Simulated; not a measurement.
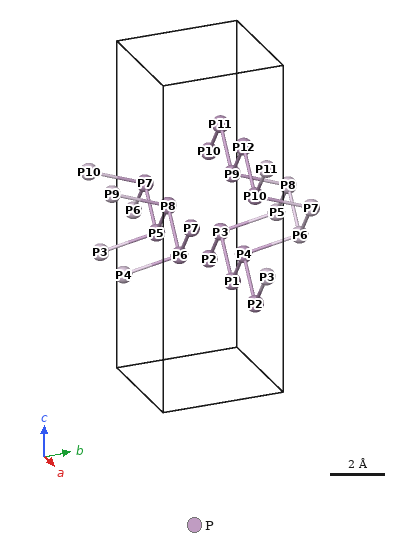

*The input geometry (ball-and-stick view of the cell of the calculation, with the vacuum cut short, seen slightly off an axis; neighbours outside the cell are drawn fainter; atoms are numbered from 1 in the order of the input). An atom can appear more than once, as a periodic image.*

## Geometry relaxation of P (part 1 of 3)

- system: P (slab, 12 atoms in the cell)
- method: DFT PBE+D3(BJ), scalar-relativistic, plane waves, PAW, no spin polarisation

The structure derives from an entry of the Crystallography Open Database. The input holds or restrains some coordinates. It belongs to a series of runs on one base structure; here: clean slab, lower half held. Figures and captions count atoms from 1; the log counts them from 0 in places.

The input:
```yaml
crystal:
  lattice:
    - [6.645048517, 0.0, 0.0]
    - [-1.6612621293, 5.0957603402, 0.0]
    - [0.0, 0.0, 22.6510755558]
  atoms:
    - { symbol: P, position: [0.4468098303, 0.7872393211, 0.3752581187] }
    - { symbol: P, position: [0.9468098303, 0.7872393211, 0.3752581187] }
    - { symbol: P, position: [0.1968098303, 0.7872393211, 0.4407831755] }
    - { symbol: P, position: [0.6968098303, 0.7872393211, 0.4407831755] }
    - { symbol: P, position: [0.3031901697, 0.2127606789, 0.4672374716] }
    - { symbol: P, position: [0.8031901697, 0.2127606789, 0.4672374716] }
    - { symbol: P, position: [0.0531901697, 0.2127606789, 0.5327625284] }
    - { symbol: P, position: [0.5531901697, 0.2127606789, 0.5327625284] }
    - { symbol: P, position: [0.4468098303, 0.7872393211, 0.5592168245] }
    - { symbol: P, position: [0.9468098303, 0.7872393211, 0.5592168245] }
    - { symbol: P, position: [0.1968098303, 0.7872393211, 0.6247418813] }
    - { symbol: P, position: [0.6968098303, 0.7872393211, 0.6247418813] }
basis:
  ecutwfc: 420
kpoints:
  mp_grid: { grid: [5, 6, 1] }
hamiltonian:
  xc: pbe
  dispersion: d3bj
scf:
  occupations: { method: gaussian, width: 0.1 }
output:
  forces: true
  eigenvalues: true
  write_density: true
  write_potential: true
  elf: true
  volumetric_format: npy
relax:
  adjacent_minimum: "off"
  f_tol: 0.03
  max_steps: 70
  constraints: [{ sites: [0, 1, 2, 3, 4, 5] }]
efield:
  axis: 3
  dipole_correction: true
  ramp_width: 0.04
```

Machine: 4 threads of Intel Xeon @ 2.90GHz (Ice Lake), 64 GiB of memory available, shared host.

Launched with:
```bash
dft run input.yaml --threads 4 --pin off --max-ram 10240MiB --backend cpu --events-out ev --progress --plain --runs-dir out
```

The program's output:
```
Engine: dft, x86_64-unknown-linux-gnu
Pseudopotentials: kind: paw
Pseudopotential: P, paw, valence charge 5, recommended cutoff 420 eV (normal), P.paw
Functional definition: PBE
  parameter kappa = 0.804
  parameter beta = 0.06672455060314922
  exchange = pbe_x(kappa = kappa, mu = beta*pi^2/3)
  correlation = pbe_c(beta = beta)
Crystal: 12 atoms, lattice volume = 767.001 Å³
Basis set: ecut = 420 eV, 14921 PW (Γ), exchange–correlation on 90×72×320 points (8 copies of the dense FFT grid, shifted against one another)
Bands: 42, of which v1, the nominal top of the filled ones, is band 30 counted from 1 (29 counted from 0)
Symmetry: 2 space group operations
k-points: 16 of 30 (time reversal used)
Non-local potential: P, projectors of the file, l = 0: 2, l = 1: 2, l = 2: 2
PAW form: soft (Blöchl's): semilocal exchange-correlation on the pseudo side does not see the compensation charge
PAW one-centre angular grid: P, 110 points (default); XC on 64 Gauss nodes
Initial density: superposition of atomic densities (neutral atoms: chi_scale 0, normalization atom), corrected by the library's trained network
Initial wavefunctions: pseudopotential atomic-orbital guess
Functional: x = pbe(κ = 0.804, μ = 0.2195149727645171), c = pbe(β = 0.06672455060314922)
SCF iter   1: F=—  HF=-9067.932310 eV  |F-HF|=—  |Δ(HF+E_count)|=         —  Δρ=2.29e-3  dr2=1.37e-1  ethr=1.77e-3  p=0.000 e·Å  D=3.42e-14 V/Å  ΔV_dip=-0.00 eV  dr2_dipole=9.51e-9  V_vac-E_F(+/−)=5.66/5.66 eV  ⟨swp⟩=9.8  Hψ=4307  notcnv=0  defer=8
efield: sawtooth ramp at fractional position 0.9800 (placed from the atoms, in the widest stretch of the axis that holds none; the zero of the levels goes with the place), width 0.0400; the density the first Hamiltonian is built on has a dipole p = 0.000 e·Å; the dipole correction subtracts the counter field D = 3.42e-14 V/Å, which shifts the + side's vacuum level by -0.00 eV against the − side's; the planar-averaged density in the ramp window peaks in size at 1.7e-6 e/Å³
preconditioner: auto → LDOS  [metal: Δε(μ)=0.017 eV  Ē_g=8.358 eV  σ=0.100 eV  W_gap=0.10  n_scr=70 (ndim 8)  ℏωp=10.4 eV  f_vac=0.608  D(μ)=9.97/eV (n_scr^D=52)  β→1.0]
SCF iter   2: F=—  HF=-9067.916714 eV  |F-HF|=—  |Δ(HF+E_count)|=   1.56e-2  Δρ=1.44e-3  dr2=3.06e-2  ethr=2.28e-4  p=0.000 e·Å  D=2.17e-5 V/Å  ΔV_dip=-0.00 eV  dr2_dipole=1.74e-7  V_vac-E_F(+/−)=5.38/5.38 eV  ⟨swp⟩=3.4  Hψ=1349  notcnv=0  defer=39
SCF iter   3: F=—  HF=-9067.911987 eV  |F-HF|=—  |Δ(HF+E_count)|=   4.73e-3  Δρ=4.85e-4  dr2=1.33e-2  ethr=5.11e-5  p=-0.000 e·Å  D=-1.43e-6 V/Å  ΔV_dip=0.00 eV  dr2_dipole=1.51e-8  V_vac-E_F(+/−)=5.42/5.42 eV  ⟨swp⟩=2.1  Hψ=1046  notcnv=0  defer=39
SCF iter   4: F=—  HF=-9067.910884 eV  |F-HF|=—  |Δ(HF+E_count)|=   1.10e-3  Δρ=2.63e-4  dr2=3.06e-3  ethr=2.21e-5  p=-0.000 e·Å  D=-2.79e-7 V/Å  ΔV_dip=0.00 eV  dr2_dipole=4.62e-9  V_vac-E_F(+/−)=5.40/5.40 eV  ⟨swp⟩=2.1  Hψ=806  notcnv=0  defer=17
SCF iter   5: F=—  HF=-9067.910479 eV  |F-HF|=—  |Δ(HF+E_count)|=   4.06e-4  Δρ=1.11e-4  dr2=4.97e-4  ethr=5.09e-6  p=-0.000 e·Å  D=-6.04e-7 V/Å  ΔV_dip=0.00 eV  dr2_dipole=8.98e-10  V_vac-E_F(+/−)=5.39/5.39 eV  ⟨swp⟩=2.4  Hψ=868  notcnv=0  defer=17
SCF iter   6: F=—  HF=-9067.910410 eV  |F-HF|=—  |Δ(HF+E_count)|=   6.89e-5  Δρ=3.69e-5  dr2=3.13e-5  ethr=8.29e-7  p=-0.000 e·Å  D=-7.48e-7 V/Å  ΔV_dip=0.00 eV  dr2_dipole=1.86e-10  V_vac-E_F(+/−)=5.39/5.39 eV  ⟨swp⟩=2.2  Hψ=969  notcnv=0  defer=17
SCF iter   7: F=-9067.910413 eV  HF=-9067.910412 eV  |F-HF|=4.51e-7  |Δ(HF+E_count)|=   2.31e-6  Δρ=1.12e-5  dr2=1.58e-6  ethr=3.75e-8  p=-0.000 e·Å  D=-1.31e-7 V/Å  ΔV_dip=0.00 eV  dr2_dipole=2.10e-11  V_vac-E_F(+/−)=5.39/5.39 eV  ⟨swp⟩=22.4  Hψ=8147  notcnv=0
SCF 1 converged in 7 iterations: F = -9067.910413 eV  dr2 = 1.58e-6
  Residual-converged pass: ⟨swp⟩=1.1  Hψ=738  notcnv=0  max |occ|·‖R‖ = 7.0e-9 eV (tolerance 1.0e-8 eV)  dr2=1.58e-6  dr2_onsite=1.04e-8  max |Δocc| = 2.4e-10
  greatest PAW one-centre occupation: 0.824 electrons in one spin orbital (limit 2), on the P atom at site 1 (counted from 0), in its partial waves of l = 0
relax step   1: F+E_penalty+E_count = -9067.91041259 eV  Δ(F+E_penalty+E_count) = +0.000e0 eV  max|allowed force component| = 9.213e-1 eV/Å  Δτ_max = 0.0000 Å  (7 SCF iters, dr2 threshold 2.25e-5 eV, accepted)
Initial density: handed on by an earlier stage of this run
Initial wavefunctions: those handed on with the density
iter 1 solved again at ethr=1.99e-4 eV; its pass at ethr=3.10e-3 eV (dr2=1.19e-1 eV) is discarded
SCF iter   1: F=—  HF=-9068.023674 eV  |F-HF|=—  |Δ(HF+E_count)|=         —  Δρ=3.67e-3  dr2=9.25e-2  ethr=1.99e-4  p=-0.000 e·Å  D=-1.09e-7 V/Å  ΔV_dip=0.00 eV  dr2_dipole=9.76e-3  V_vac-E_F(+/−)=5.38/5.38 eV  ⟨swp⟩=2.0  Hψ=3268  notcnv=0  defer=57
efield: sawtooth ramp at fractional position 0.9800 (handed on by an earlier solve), width 0.0400; the density the first Hamiltonian is built on has a dipole p = -0.000 e·Å; the dipole correction subtracts the counter field D = -1.09e-7 V/Å, which shifts the + side's vacuum level by +0.00 eV against the − side's; the planar-averaged density in the ramp window peaks in size at 9.8e-8 e/Å³
preconditioner: auto → LDOS  [metal: Δε(μ)=0.012 eV  Ē_g=8.433 eV  σ=0.100 eV  W_gap=0.07  n_scr=70 (ndim 8)  ℏωp=10.4 eV  f_vac=0.614  D(μ)=9.10/eV (n_scr^D=44)  β→1.0]
SCF iter   2: F=—  HF=-9068.015391 eV  |F-HF|=—  |Δ(HF+E_count)|=   8.28e-3  Δρ=8.33e-4  dr2=1.13e-2  ethr=1.54e-4  p=0.002 e·Å  D=4.20e-4 V/Å  ΔV_dip=-0.01 eV  dr2_dipole=5.16e-5  V_vac-E_F(+/−)=5.38/5.39 eV  ⟨swp⟩=2.1  Hψ=1090  notcnv=0  defer=57
SCF iter   3: F=—  HF=-9068.014309 eV  |F-HF|=—  |Δ(HF+E_count)|=   1.08e-3  Δρ=3.95e-4  dr2=3.88e-3  ethr=1.88e-5  p=-0.003 e·Å  D=-6.53e-4 V/Å  ΔV_dip=0.01 eV  dr2_dipole=4.04e-4  V_vac-E_F(+/−)=5.40/5.39 eV  ⟨swp⟩=2.0  Hψ=1065  notcnv=0  defer=57
SCF iter   4: F=—  HF=-9068.013650 eV  |F-HF|=—  |Δ(HF+E_count)|=   6.59e-4  Δρ=1.41e-4  dr2=3.89e-4  ethr=6.47e-6  p=-0.002 e·Å  D=-3.91e-4 V/Å  ΔV_dip=0.01 eV  dr2_dipole=5.45e-5  V_vac-E_F(+/−)=5.40/5.39 eV  ⟨swp⟩=2.5  Hψ=1077  notcnv=0  defer=58
SCF iter   5: F=—  HF=-9068.013588 eV  |F-HF|=—  |Δ(HF+E_count)|=   6.17e-5  Δρ=5.47e-5  dr2=5.58e-5  ethr=6.48e-7  p=-0.001 e·Å  D=-2.86e-4 V/Å  ΔV_dip=0.01 eV  dr2_dipole=1.45e-6  V_vac-E_F(+/−)=5.40/5.39 eV  ⟨swp⟩=2.4  Hψ=1004  notcnv=0  defer=58
SCF iter   6: F=-9068.013569 eV  HF=-9068.013582 eV  |F-HF|=1.37e-5  |Δ(HF+E_count)|=   6.02e-6  Δρ=2.37e-5  dr2=1.61e-5  ethr=8.84e-8  p=-0.001 e·Å  D=-2.93e-4 V/Å  ΔV_dip=0.01 eV  dr2_dipole=5.94e-7  V_vac-E_F(+/−)=5.40/5.39 eV  ⟨swp⟩=23.8  Hψ=8465  notcnv=0
SCF 2 converged in 6 iterations: F = -9068.013569 eV  dr2 = 1.61e-5
relax step   2: F+E_penalty+E_count = -9068.01356862 eV  Δ(F+E_penalty+E_count) = -1.032e-1 eV  max|allowed force component| = 2.351e-1 eV/Å  Δτ_max = 0.1839 Å  (6 SCF iters, dr2 threshold 5.31e-5 eV, accepted)
SCF iter   1: F=—  HF=-9068.084466 eV  |F-HF|=—  |Δ(HF+E_count)|=         —  Δρ=3.47e-3  dr2=4.83e-1  ethr=1.55e-3  p=-0.001 e·Å  D=-2.93e-4 V/Å  ΔV_dip=0.01 eV  dr2_dipole=1.47e-1  V_vac-E_F(+/−)=5.36/5.35 eV  ⟨swp⟩=5.8  Hψ=2302  notcnv=0  defer=59
efield: sawtooth ramp at fractional position 0.9800 (handed on by an earlier solve), width 0.0400; the density the first Hamiltonian is built on has a dipole p = -0.001 e·Å; the dipole correction subtracts the counter field D = -2.93e-4 V/Å, which shifts the + side's vacuum level by +0.01 eV against the − side's; the planar-averaged density in the ramp window peaks in size at 1.5e-7 e/Å³
preconditioner: auto → LDOS  [metal: Δε(μ)=0.028 eV  Ē_g=8.465 eV  σ=0.100 eV  W_gap=0.16  n_scr=70 (ndim 8)  ℏωp=10.4 eV  f_vac=0.616  D(μ)=8.36/eV (n_scr^D=40)  β→1.0]
SCF iter   2: F=—  HF=-9068.069067 eV  |F-HF|=—  |Δ(HF+E_count)|=   1.54e-2  Δρ=1.17e-3  dr2=2.70e-2  ethr=8.05e-4  p=0.028 e·Å  D=6.70e-3 V/Å  ΔV_dip=-0.15 eV  dr2_dipole=4.04e-3  V_vac-E_F(+/−)=5.29/5.44 eV  ⟨swp⟩=2.0  Hψ=927  notcnv=0  defer=59
SCF iter   3: F=—  HF=-9068.065189 eV  |F-HF|=—  |Δ(HF+E_count)|=   3.88e-3  Δρ=4.56e-4  dr2=5.73e-3  ethr=4.49e-5  p=0.020 e·Å  D=4.66e-3 V/Å  ΔV_dip=-0.11 eV  dr2_dipole=8.34e-4  V_vac-E_F(+/−)=5.31/5.41 eV  ⟨swp⟩=2.9  Hψ=1262  notcnv=0  defer=59
SCF iter   4: F=—  HF=-9068.064337 eV  |F-HF|=—  |Δ(HF+E_count)|=   8.52e-4  Δρ=1.29e-4  dr2=6.23e-4  ethr=9.54e-6  p=0.021 e·Å  D=4.86e-3 V/Å  ΔV_dip=-0.11 eV  dr2_dipole=1.62e-4  V_vac-E_F(+/−)=5.31/5.42 eV  ⟨swp⟩=2.3  Hψ=966  notcnv=0  defer=59
SCF iter   5: F=—  HF=-9068.064330 eV  |F-HF|=—  |Δ(HF+E_count)|=   6.97e-6  Δρ=4.71e-5  dr2=7.57e-5  ethr=1.04e-6  p=0.021 e·Å  D=4.99e-3 V/Å  ΔV_dip=-0.11 eV  dr2_dipole=1.42e-5  V_vac-E_F(+/−)=5.30/5.42 eV  ⟨swp⟩=2.5  Hψ=985  notcnv=0  defer=59
SCF iter   6: F=—  HF=-9068.064335 eV  |F-HF|=—  |Δ(HF+E_count)|=   4.60e-6  Δρ=1.69e-5  dr2=7.91e-6  ethr=1.26e-7  p=0.021 e·Å  D=4.97e-3 V/Å  ΔV_dip=-0.11 eV  dr2_dipole=1.86e-6  V_vac-E_F(+/−)=5.31/5.42 eV  ⟨swp⟩=2.4  Hψ=1010  notcnv=0  defer=59
SCF iter   7: F=-9068.064336 eV  HF=-9068.064336 eV  |F-HF|=2.48e-7  |Δ(HF+E_count)|=   1.05e-6  Δρ=5.08e-6  dr2=5.43e-7  ethr=5.76e-9  p=0.021 e·Å  D=4.97e-3 V/Å  ΔV_dip=-0.11 eV  dr2_dipole=3.81e-8  V_vac-E_F(+/−)=5.30/5.42 eV  ⟨swp⟩=23.4  Hψ=7240  notcnv=0
SCF 3 converged in 7 iterations: F = -9068.064336 eV  dr2 = 5.43e-7
relax step   3: F+E_penalty+E_count = -9068.06433584 eV  Δ(F+E_penalty+E_count) = -5.077e-2 eV  max|allowed force component| = 2.703e-1 eV/Å  Δτ_max = 0.1961 Å  (7 SCF iters, dr2 threshold 3.45e-6 eV, accepted)
iter 1 solved again at ethr=1.84e-3 eV; its pass at ethr=3.10e-3 eV (dr2=1.10e0 eV) is discarded
```
